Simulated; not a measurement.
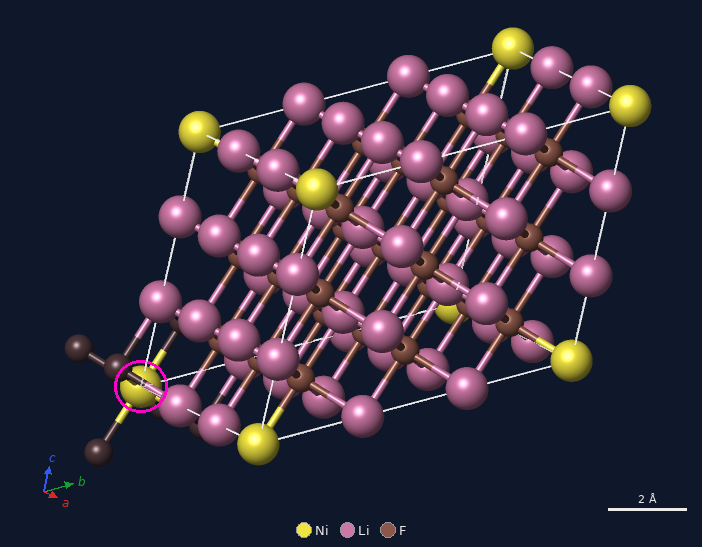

The crystal in a ball-and-stick representation, seen slightly off an axis. Lines trace the edges of the simulation cell. The neighbours of the ringed atom that lie outside the box are added in fainter colours.

The box has a = 8.545 Å, b = 8.545 Å, c = 8.545 Å, α = 60.00°, β = 60.00°, γ = 60.00°.

The composition is Li$_{26}$NiF$_{27}$.

What lattice type does the structure have?

Answer. Face-centred cubic.

Identify the circled atom and its coordination.

Answer. It is the only nickel atom in the cell, bonded to six F in an octahedral arrangement at about 2.0 Å.

How many neighbours does Li have, and of what kind?

Answer. Six F in an octahedral arrangement at about 2.0 Å.

How far does the bonding extend?

Answer. With all bonds counted the structure is a three-dimensional framework. Leaving out the bonds to Li, what remains is separate NiF6 groups.

Provenance: a structure as deposited in the Crystallography Open Database, repeated into a supercell with a point defect put in. Earlier steps of the study may have refined or changed the cell and positions. The program was used for an electronic-structure calculation on it.

At this level of theory the cell isn't at rest (compressed, at 6 GPa), so its distances can differ from those at equilibrium, the more so the softer the solid.

Time and hardware: the run behind this (54 atoms in its input) took 3.3 min of wall time on one thread of Arm Neoverse V1. Launch command: `dft run input.yaml --threads 1 --pin off --max-ram 3072MiB --backend cpu --events-out ev --progress --plain --runs-dir out`. The host was shared with other jobs. The program was a development build.
